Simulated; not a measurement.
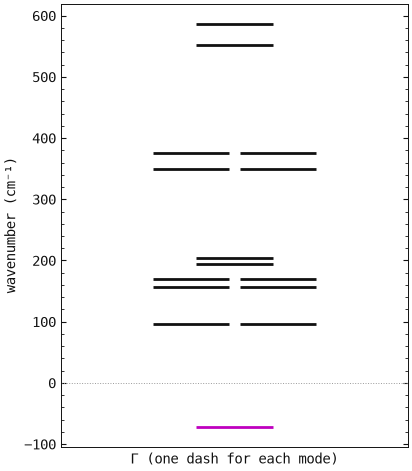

How it was computed, with an electronic-structure code: harmonic phonon frequencies at the zone centre with atoms at rest in the given cell, without the long-range term of polar modes, the three translations left out, imaginary frequencies are negative; plane waves with PAW datasets, Γ-centred k mesh. Level: PBE, no spin polarisation.

wave cutoff 420 eV; k mesh 12×12×12; occupations Fermi–Dirac; smearing width 0.15 eV; volume relative to the relaxed cell 1.02; phonon method linear response.

Structure:
```xyz
6
Lattice="-2.1387 2.1387 4.0541 2.1387 -2.1387 4.0541 2.1387 2.1387 -4.0541" Properties=species:S:1:pos:R:3 pbc="T T T"
Mo    0.0000    0.0000    2.1061
Mo    2.1387    0.0000    0.0791
Mo    2.1387    0.0000    3.9750
Mo    0.0000    0.0000    6.0021
N     0.0000    0.0000    0.0000
N     0.0000    2.1387    2.0270
```

Caption: Zone-centre optical phonon frequencies (the three acoustic modes are left out) for Mo₂N, space group I4_1/amd (No. 141). Imaginary frequencies are drawn as negative.

One mode is imaginary, the softest at 71.7i cm⁻¹, so the structure is dynamically unstable. The highest mode lies at 586.9 cm⁻¹. The optical modes lie at 71.7i, 96.8 (×2), 156.9 (×2), 169.7 (×2), 193.8, 204.0, 348.7 (×2), 376.3 (×2), 551.7, 586.9 cm⁻¹.

Caveats: metal sensitive to the k mesh.

The PBE phonon run behind this took 5.9 min of wall time on 2 threads of Arm Neoverse V1, with a peak memory of 2.6 GiB. The command was `dft run input.yaml --threads 2 --pin off --max-ram 7168MiB --backend cpu --events-out ev --progress --plain --runs-dir out`. The host was shared, so the time is rough. The program was a development build.
